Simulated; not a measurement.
**Single-point calculation, with input and output: Si$_{32}$CO (part 1 of 2)**

Si$_{32}$CO (slab, 34 atoms in the cell), computed with DFT PBE+D3(BJ), scalar-relativistic, plane waves, PAW, PAW set soft_1, no spin polarisation.

The structure derives from a Materials Project entry.

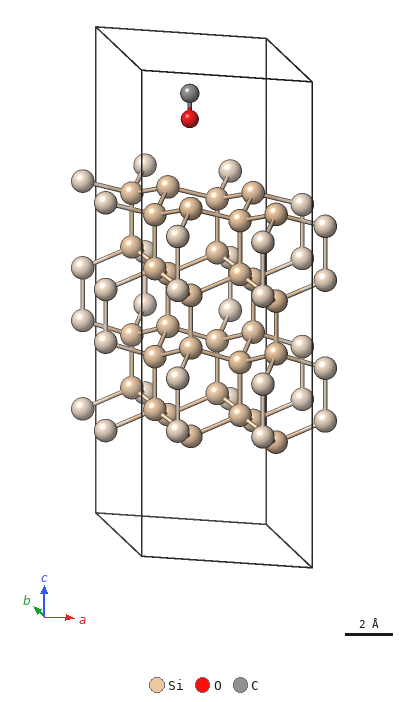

The input geometry (ball-and-stick view of the cell of the calculation, with the vacuum cut short, seen slightly off an axis; neighbours outside the cell are drawn fainter). An atom can appear more than once, as a periodic image. Near neighbours in the periodic cell (some may lie outside the picture): Si has 3 Si at 2.31 to 2.34 Å; Si has 4 Si at 2.31 to 2.41 Å; O has 1 C at 1.15 Å; C has 1 O at 1.15 Å.

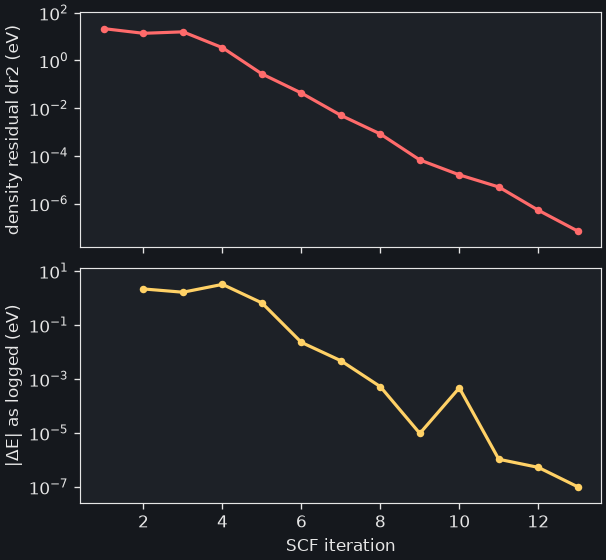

Convergence of the self-consistent field: density residual dr2 and size of the energy change against the SCF iteration. The residual falls almost steadily, with no more than small rises.

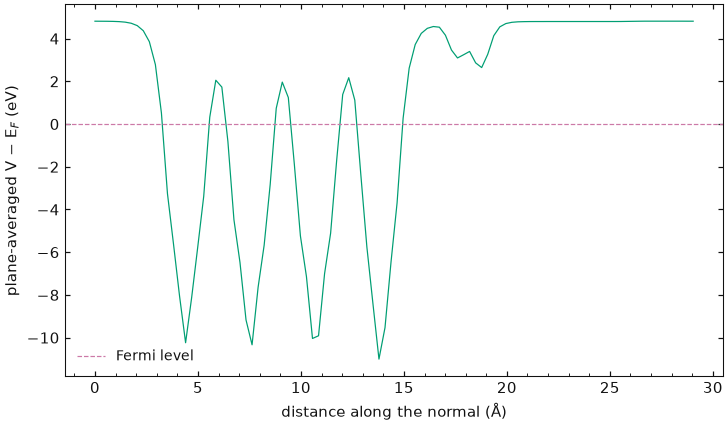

Plane average of the electrostatic potential energy of an electron across the cell, from the Fermi level. The vacuum level lies 4.80 eV above the Fermi level.

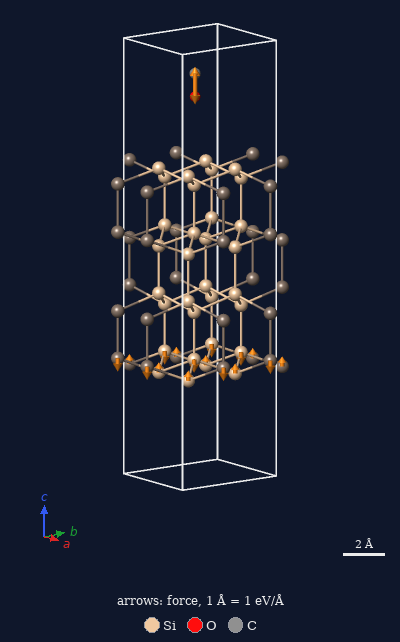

Forces on the atoms as orange arrows (ball-and-stick view of the cell of the calculation, with the vacuum cut short, seen slightly off an axis; neighbours outside the cell are drawn fainter); the smallest are left out. The largest act on C34 (1.55 eV/Å); O33 (1.50 eV/Å); Si5, Si6, Si7, Si8 (0.67 eV/Å); Si1, Si2, Si3, Si4 (0.50 eV/Å). Atoms are counted from 1 in the order of the input and aren't labelled in the picture. The geometry is not a stationary point of this energy.

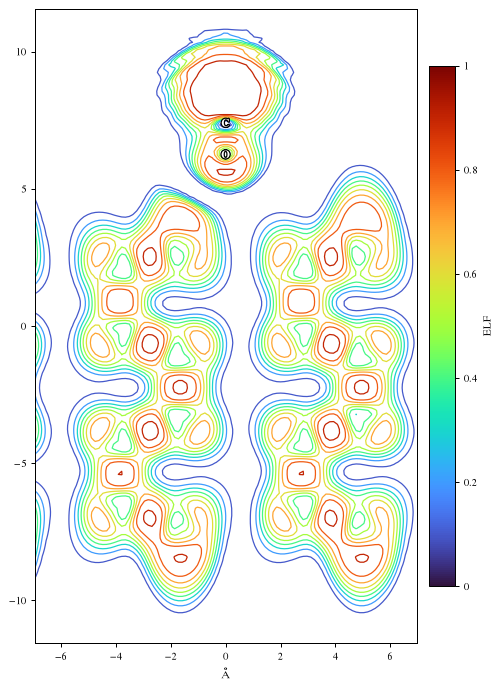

Electron localisation function on the (110) plane of the calculation cell, a cut from vacuum to vacuum. C–O (1.15 Å): the ELF peaks at about 0.85 between the atoms (inside overlapping PAW spheres, so only a guide) (a multiple bond by its length, whose ELF region spreads away from the axis). The fields are those of the smooth PAW valence density.

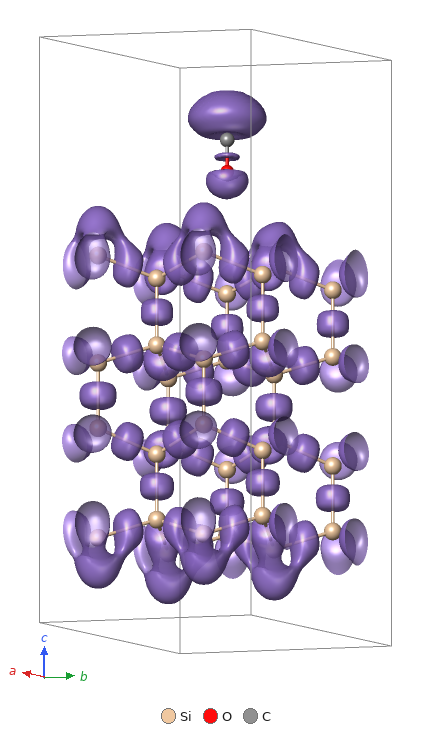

Isosurface of the electron localisation function at 0.8 (purple), seen at an oblique angle. Core shells and regions of very low density are left out. Sticks mark near contacts. Profiles from the grid: C–O (1.15 Å): the ELF peaks at about 0.85 between the atoms (inside overlapping PAW spheres, so only a guide) (a double or triple bond).

The input that produced these results follows, with the program's output.

**Input**
```yaml
crystal:
  lattice:
    - [7.6310340454, 0.0, 0.0]
    - [-3.8155170227, 6.6086693404, 0.0]
    - [0.0, 0.0, 29.3374811996]
  atoms:
    - { symbol: Si, position: [0.3333333333, 0.1666666667, 0.1363443567] }
    - { symbol: Si, position: [0.3333333333, 0.6666666667, 0.1363443567] }
    - { symbol: Si, position: [0.8333333333, 0.1666666667, 0.1363443567] }
    - { symbol: Si, position: [0.8333333333, 0.6666666667, 0.1363443567] }
    - { symbol: Si, position: [0.1666666667, 0.3333333333, 0.1634995676] }
    - { symbol: Si, position: [0.1666666667, 0.8333333333, 0.1634995676] }
    - { symbol: Si, position: [0.6666666667, 0.3333333333, 0.1634995676] }
    - { symbol: Si, position: [0.6666666667, 0.8333333333, 0.1634995676] }
    - { symbol: Si, position: [0.1666666667, 0.3333333333, 0.2439360027] }
    - { symbol: Si, position: [0.1666666667, 0.8333333333, 0.2439360027] }
    - { symbol: Si, position: [0.6666666667, 0.3333333333, 0.2439360027] }
    - { symbol: Si, position: [0.6666666667, 0.8333333333, 0.2439360027] }
    - { symbol: Si, position: [0.3333333333, 0.1666666667, 0.2710912136] }
    - { symbol: Si, position: [0.3333333333, 0.6666666667, 0.2710912136] }
    - { symbol: Si, position: [0.8333333333, 0.1666666667, 0.2710912136] }
    - { symbol: Si, position: [0.8333333333, 0.6666666667, 0.2710912136] }
    - { symbol: Si, position: [0.3333333333, 0.1666666667, 0.3513875958] }
    - { symbol: Si, position: [0.3333333333, 0.6666666667, 0.3513875958] }
    - { symbol: Si, position: [0.8333333333, 0.1666666667, 0.3513875958] }
    - { symbol: Si, position: [0.8333333333, 0.6666666667, 0.3513875958] }
    - { symbol: Si, position: [0.1666666667, 0.3333333333, 0.378141259] }
    - { symbol: Si, position: [0.1666666667, 0.8333333333, 0.378141259] }
    - { symbol: Si, position: [0.6666666667, 0.3333333333, 0.378141259] }
    - { symbol: Si, position: [0.6666666667, 0.8333333333, 0.378141259] }
    - { symbol: Si, position: [0.1666666667, 0.3333333333, 0.4602016109] }
    - { symbol: Si, position: [0.1666666667, 0.8333333333, 0.4602016109] }
    - { symbol: Si, position: [0.6666666667, 0.3333333333, 0.4602016109] }
    - { symbol: Si, position: [0.6666666667, 0.8333333333, 0.4602016109] }
    - { symbol: Si, position: [0.3333333333, 0.1666666667, 0.4835957492] }
    - { symbol: Si, position: [0.3333333333, 0.6666666667, 0.4835957492] }
    - { symbol: Si, position: [0.8333333333, 0.1666666667, 0.4835957492] }
    - { symbol: Si, position: [0.8333333333, 0.6666666667, 0.4835957492] }
    - { symbol: O, position: [0.4166666667, 0.5, 0.5994884523] }
    - { symbol: C, position: [0.4166666667, 0.5, 0.6386874549] }
basis:
  ecutwfc: 420
kpoints:
  mp_grid: { grid: [6, 6, 1] }
hamiltonian:
  xc: pbe
  pseudopotentials: { kind: paw, paw: { folder: soft_1 } }
  dispersion: d3bj
scf:
  occupations: { method: gaussian, width: 0.05 }
output:
  forces: true
  eigenvalues: true
  write_density: true
  write_potential: true
  elf: true
  volumetric_format: npy
efield:
  axis: 3
  dipole_correction: true
  ramp_width: 0.04
```

Command:
```bash
dft run input.yaml --threads 2 --pin off --max-ram 6144MiB --backend cpu --events-out ev --progress --plain --runs-dir out
```

**Output**
```
Engine: dft, aarch64-unknown-linux-gnu
Pseudopotentials: kind: paw
Pseudopotential: Si, paw, valence charge 4, recommended cutoff 420 eV (normal), [file]
Pseudopotential: O, paw, valence charge 6, recommended cutoff 420 eV (normal), [file]
Pseudopotential: C, paw, valence charge 4, recommended cutoff 420 eV (normal), [file]
Functional definition: PBE
  parameter kappa = 0.804
  parameter beta = 0.06672455060314922
  exchange = pbe_x(kappa = kappa, mu = beta*pi^2/3)
  correlation = pbe_c(beta = beta)
Crystal: 34 atoms, lattice volume = 1479.518 Å³
Basis set: ecut = 420 eV, 28941 PW (Γ), exchange–correlation on 108×108×400 points (8 copies of the dense FFT grid, shifted against one another)
Bands: 103, of which v1, the nominal top of the filled ones, is band 69 counted from 1 (68 counted from 0)
Symmetry: 1 space group operations
Space group: P1 (ITA 1), of the structure as read, at distance tolerance 1.1e-4 Å
k-points: 20 of 36 (time reversal used)
Non-local potential: Si, projectors of the file, l = 0: 2, l = 1: 2, l = 2: 1
Non-local potential: O, projectors of the file, l = 0: 2, l = 1: 2, l = 2: 1
Non-local potential: C, projectors of the file, l = 0: 2, l = 1: 2, l = 2: 1
PAW form: soft (Blöchl's): semilocal exchange-correlation on the pseudo side does not see the compensation charge
PAW one-centre angular grid: Si, 110 points (default); XC on 64 Gauss nodes
PAW one-centre angular grid: O, 110 points (default); XC on 64 Gauss nodes
PAW one-centre angular grid: C, 110 points (default); XC on 64 Gauss nodes
Initial wavefunctions: pseudopotential atomic-orbital guess
Functional: x = pbe(κ = 0.804, μ = 0.2195149727645171), c = pbe(β = 0.06672455060314922)
```

Timing: the PBE+D3(BJ) single point behind this (34 atoms in its input) took 5.5 min of wall time on 2 threads of Arm Neoverse V2, with a peak memory of 3.4 GiB. The host was shared with other jobs. The program was a development build.
